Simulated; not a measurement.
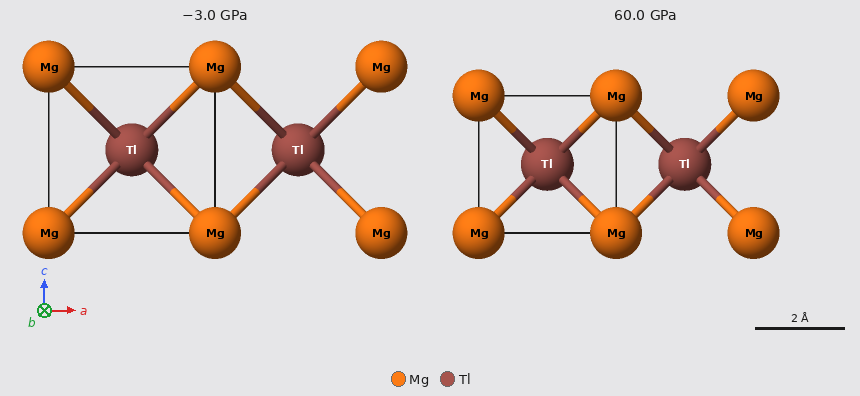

Solid MgTl (set up in Pm-3m), relaxed (cell and atoms) at several target pressures. The picture shows the first and the last member. A ball-and-stick model of the cell of the calculation, repeated 2 × 1 × 1 with one cell outlined, seen along the b axis.

Computed with an electronic-structure code: DFT r2SCAN, scalar-relativistic, plane waves, PAW. Set-up: plane-wave cutoff 500 eV; k-point mesh 12 × 12 × 12 at −3.0 to 30.0, 14 × 14 × 14 at 60.0 GPa; occupations gaussian; smearing width 0.1 eV; no spin polarisation; cell and atoms relaxed; force threshold 0.008 eV/Å.

```csv
pressure (GPa),volume (Å³/atom),a (Å)
−3.0,26.398,3.751
0.0,24.015,3.635
3.0,22.520,3.558
8.0,20.788,3.464
15.0,19.227,3.375
30.0,?,?
60.0,14.884,3.099
```

**One row is withheld. What does the calculation give there?**

Murnaghan's form V = V₀(1 + B′P/B₀)^(−1/B′), with V₀ = 24.015 Å³ from the row at zero pressure, fits the other rows with B₀ = 39.5 GPa and B′ = 4.22 (largest miss 0.082 Å³). At 30.0 GPa it gives 24.015 × (1 + 4.22 × 30.0/39.5)^(−1/4.22) = 17.087 Å³ per atom. The calculation gives 17.134 Å³/atom (a = 3.248 Å). The estimate is 0.047 Å³/atom too low. From the first member to the last: Mg–Tl 3.249 → 2.684 Å.

The whole series:

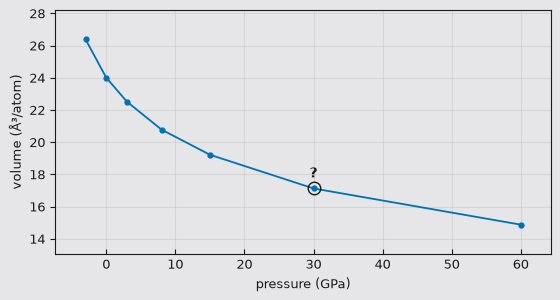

Whether another phase lies lower wasn't checked.

Cost: 7 of the runs behind this (inputs of 2 atoms) took 14 to 33 s of wall time each (median 24 s), on one thread of Arm Neoverse V1 or Arm Neoverse V2. For example: r2SCAN cell relaxation, 20 s. Launch command: `dft run input.yaml --threads 1 --pin off --max-ram 2560MiB --backend cpu --events-out ev --progress --plain --runs-dir out`. The hosts were shared with other jobs. The program was a development build.
